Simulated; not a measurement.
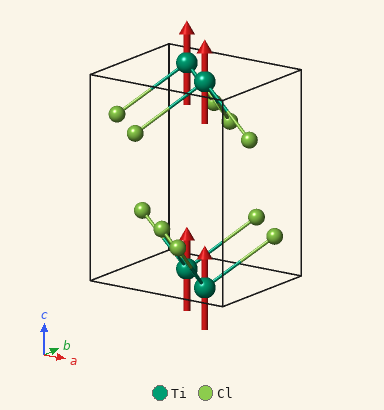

Ball-and-stick representation of a periodic structure, projected slightly off an axis. One simulation cell is outlined, and atoms on its boundary appear in each equivalent place. Arrows are the site magnetic moments above 0.25 μB (those induced on non-metal atoms are left out); longer means larger, and red and blue are up and down (without spin-orbit coupling the axis itself is arbitrary).

This is the state reached for TiCl3. Setup: DFT PBE+D3(BJ), scalar-relativistic, plane waves, PAW; an energy cutoff of 420 eV, 6×6×6 k-points, Gaussian smearing of 0.1 eV, collinear spins.

> Name the magnetic order and give the moments.

Ferromagnetic (within this cell). Site moments: 2 Ti +0.8 μB. The net spin moment of the whole cell is 2.0 μB, including what lies between the atoms and on sites without an arrow.

The structure comes from a structure listed in the Materials Project. It was relaxed at fixed volume with DFT PBE+D3(BJ), scalar-relativistic, plane waves, PAW.

Time and hardware: the PBE+D3(BJ) fixed-volume relaxation behind this (8 atoms in its input) took 2.6 min of wall time on 2 threads of Intel Xeon at 2.7 GHz, with a peak memory of 0.73 GiB. The host was shared, and the program was a development build.
